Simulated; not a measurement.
Input structure:

```
O Ba Ti N
1.0
     3.96987    0.00000    0.00000
     0.00000    5.61424    0.00000
     0.00000    0.00000   27.11780
O Ba Ti N
9 3 3 2
Direct
  0.00000 0.75000 0.31436
  0.00000 0.25000 0.31436
  0.50000 0.50000 0.36612
  0.00000 0.25000 0.41788
  0.00000 0.75000 0.41788
  0.50000 0.00159 0.47220
  0.00000 0.76058 0.52543
  0.00000 0.24664 0.52758
  0.50000 0.50092 0.57836
  0.50000 0.00000 0.36612
  0.50000 0.49945 0.46334
  0.50000 0.00088 0.56772
  0.00000 0.50000 0.36612
  0.00000 0.99893 0.46241
  0.00000 0.50615 0.56760
  0.00000 0.58926 0.64425
  0.00000 0.61245 0.68564
```

### Say what kind of structure these coordinates give.

Formula: Ba3Ti3N2O9. In the cell are 3 Ba, 3 Ti, 2 N, 9 O, which makes 1 formula unit.

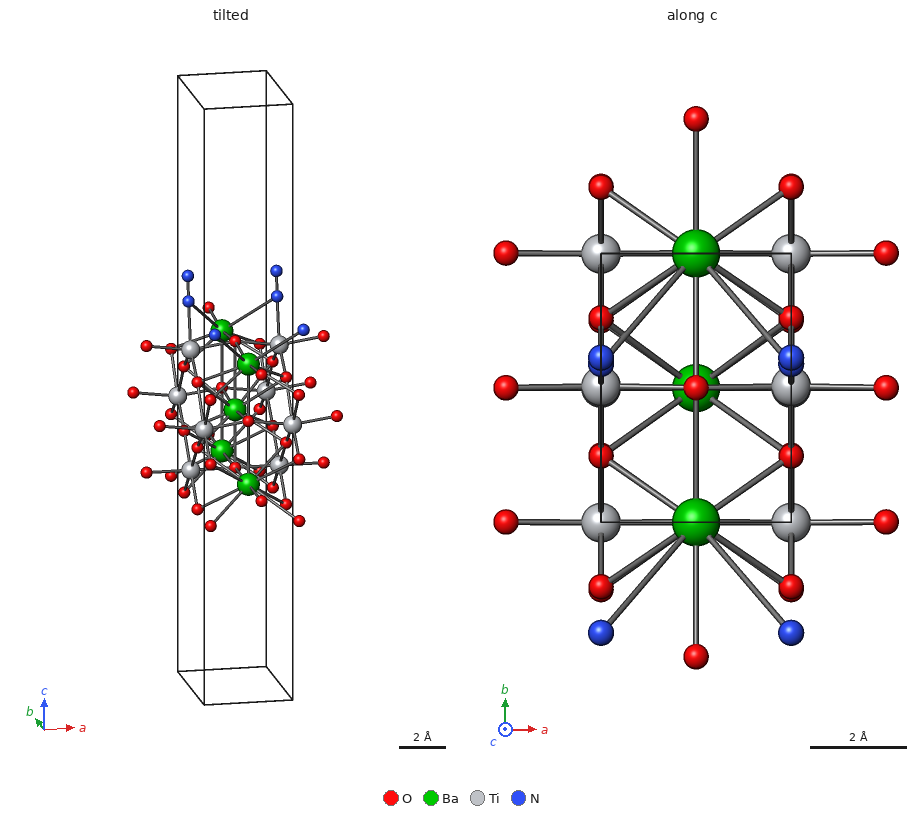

View slightly off an axis and along the c axis, drawn as a ball-and-stick model. The box is the simulation cell; atoms on or close to its faces, edges and corners are drawn wherever they repeat. Some neighbours outside the box are added.

The initial geometry was a structure based on an entry of the Crystallography Open Database, from which, or from its relaxed cell, a slab was cut and an adsorbate added. The atoms were relaxed in a fixed cell with DFT PBEsol, scalar-relativistic, plane waves, PAW, but for seven held in place.

Some atoms or directions were held in place while the rest relaxed, and force components of up to 7.8 eV/Å remain.

A run of the PBEsol relaxation behind this (17 atoms in its input) took 26 min on 2 threads of Arm Neoverse N1, with a peak memory of 1.3 GiB. Command: `dft run input.yaml --threads 2 --pin off --max-ram 5120MiB --backend cpu --events-out ev --progress --plain --runs-dir out`. The host was shared, and the program was a development build.
